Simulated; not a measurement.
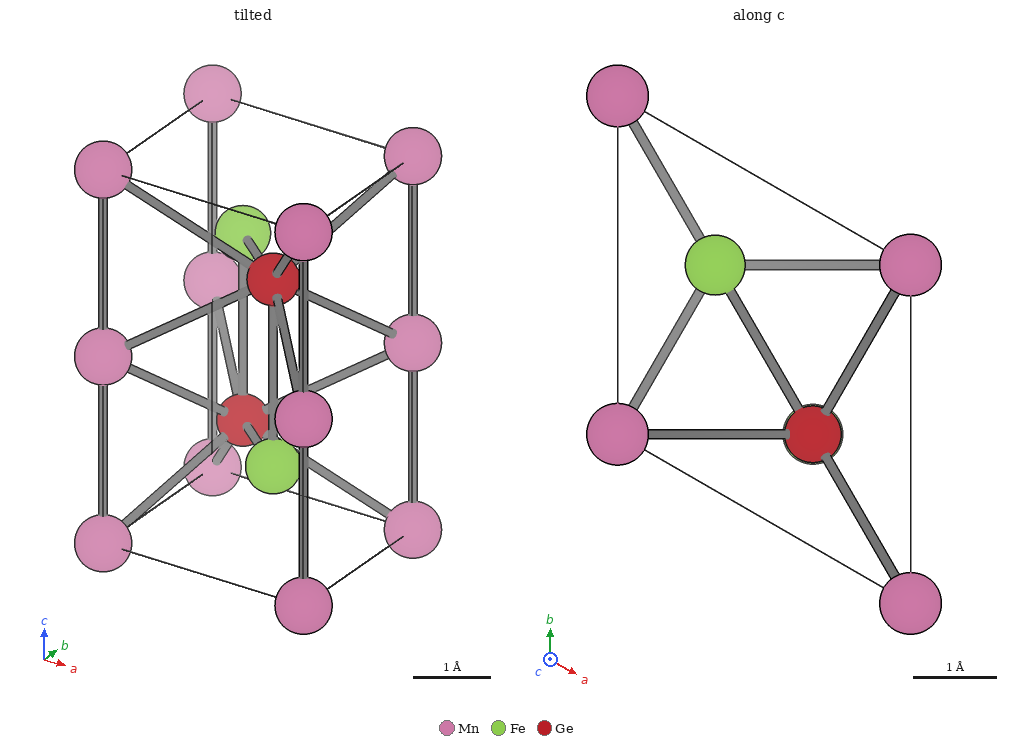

This ball-and-stick model is shown slightly off an axis and along the c axis. The frame is the conventional unit cell; atoms at its boundary are shown with their periodic copies. Cell: a = 4.10 Å, b = 4.10 Å, c = 5.04 Å, α = 90.00°, β = 90.00°, γ = 120.00°.

Origin of the cell: a structure listed in the Materials Project. Earlier steps of the study may have refined or changed the cell and positions. It was run through an electronic-structure code as a DFT input.

Question: Describe the crystal.

Answer: The stoichiometry is MnFeGe. It is primitive hexagonal, space group P6_3/mmc (No. 194). Among the common structure types it is ZrBeSi type. It has 6 atoms to the cell (2 Mn, 2 Fe, 2 Ge).

Setup: DFT PBE, scalar-relativistic, plane waves, PAW; plane-wave cutoff 420 eV, k-points on a 12×12×8 grid, Gaussian smearing of 0.1 eV, collinear spins.

Question: Which atoms carry magnetic moments in this run, and how do they order?

Answer: The state reached is ferromagnetic. Sizes: Mn 2.4 μB and Fe 0.3 μB; net moment 5.5 μB in the run's cell of 6 atoms.

Question: Does it come out as a metal, or with a gap?

Answer: No gap: in this calculation bands cross the Fermi level.

Question: What are the atomic charges by Bader's partition?

Answer: Mn +0.40 e; Fe -0.16 e; Ge -0.24 e.

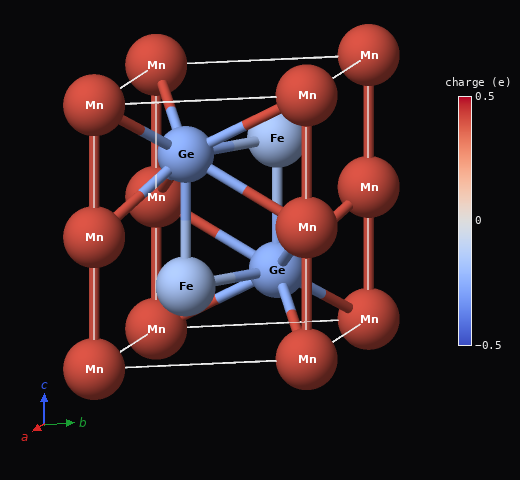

The atoms coloured by those charges. The run's cell of 6 atoms is drawn.

Question: Does the calculation find this structure at rest?

Answer: Yes. All forces vanish to within 0.01 eV/Å. The pressure is 0.0 GPa, close to zero.

Cost: the run behind this (6 atoms in its input, 2 SCF iterations) took 1.7 min of wall time on one thread of Intel Xeon 6975P-C (Granite Rapids), with a peak memory of 0.91 GiB. The command was `dft run input.yaml --threads 1 --pin off --max-ram 2560MiB --backend cpu --events-out ev --progress --plain --runs-dir out`. The host was shared, so the time is rough. The program was a development build.
